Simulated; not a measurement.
System: Be.

Calculation: structures of one element relaxed from several starts, energies per atom over the lowest found; plane waves with PAW datasets, scalar-relativistic, 0 K, zero pressure, differences under 4 meV/atom not resolved, mostly without spin and no moment found where it was tried; k meshes differ from cell to cell, which blurs steps of a few meV. Level: PBEsol.

- wave cutoff: 420 eV

The lowest cell of each common structure type is shown, the nine lowest types at most, among those that were run; symmetric cells are held by their symmetry and may be saddle points.

What does the calculation give for the energies of relaxed structures above the lowest found? The cases: omega; dhcp; 9R (Sm type); fcc; bcc; hcp; beta-tin; simple cubic; A15.

The lowest is hcp; among the types shown, next comes 9R (Sm type), from 21.4 meV/atom up. In rising order: hcp (0.0); 9R (Sm type) (21.4); dhcp (31.6); fcc (79.5); bcc (97.8); A15 (106.2); omega (190.5); beta-tin (736.4); simple cubic (1022.1), in meV/atom.

```csv
structure,energy above the lowest (meV/atom),volume per atom (Å³)
omega,190.5,7.99
dhcp,31.6,7.83
9R (Sm type),21.4,7.83
fcc,79.5,7.79
bcc,97.8,7.74
hcp,0.0,7.84
beta-tin,736.4,9.29
simple cubic,1022.1,10.17
A15,106.2,7.97
```

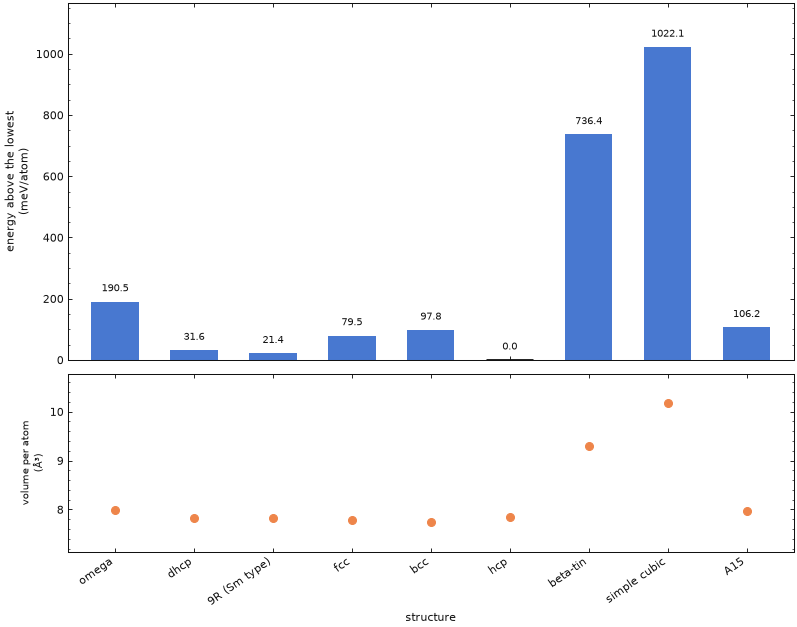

Keep in mind: the lowest cell of this level need not be the phase observed; 8 cells of other types, from 44 meV/atom up, lie in this range and aren't shown.

Timing: 18 timed runs behind this (PBEsol cell relaxation) took 6.7 s to 2.2 min of wall time each (median 16 s), on one thread (processor not recorded). The program was a development build.
